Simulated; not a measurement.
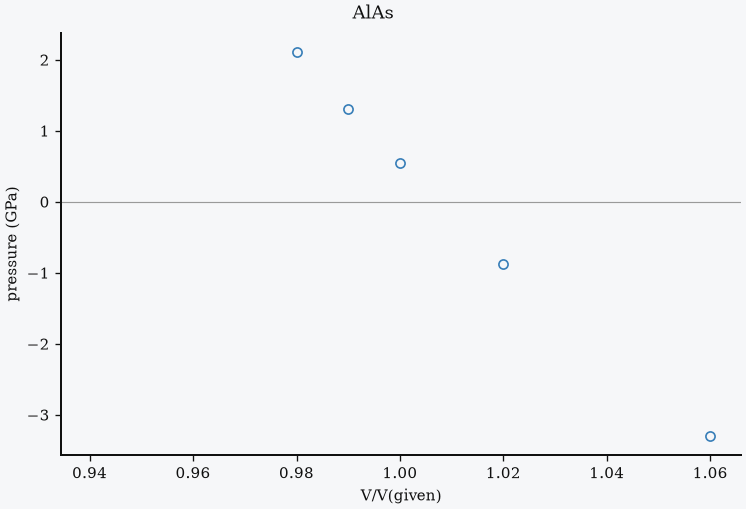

Plotted: pressure against V/V(given) for AlAs, space group F-43m (No. 216).

Cell as given: a = 4.003 Å, b = 4.003 Å, c = 4.003 Å, α = 60.00°, β = 60.00°, γ = 60.00°; 2 atoms.

Method: periodic Kohn-Sham DFT of a crystal at fixed atoms, scaled to the stated factor times the given cell; pressure positive in compression. Level: PBEsol.

```
       setting            value
        method  frozen-core PAW
    relativity           scalar
        k mesh         10×10×10
   occupations      Fermi–Dirac
smearing width          0.05 eV
   wave cutoff           420 eV
       PAW set           soft_2
```

V(given) is 22.67 Å³/atom.

The points at V/V(given) 0.941 and 0.960 are left out of the plot. What values does the calculation give there?

```json
{"V/V(given)": "0.941", "pressure (GPa)": "5.736"}
{"V/V(given)": "0.960", "pressure (GPa)": "3.853"}
```

Keep in mind: PAW files made with PBE.

Run times: 7 timed runs behind this (inputs of 2 atoms) took 4 to 25 s of wall time each (median 4.3 s), on one thread of Arm Neoverse V1. The hosts were shared, and the program was a development build.
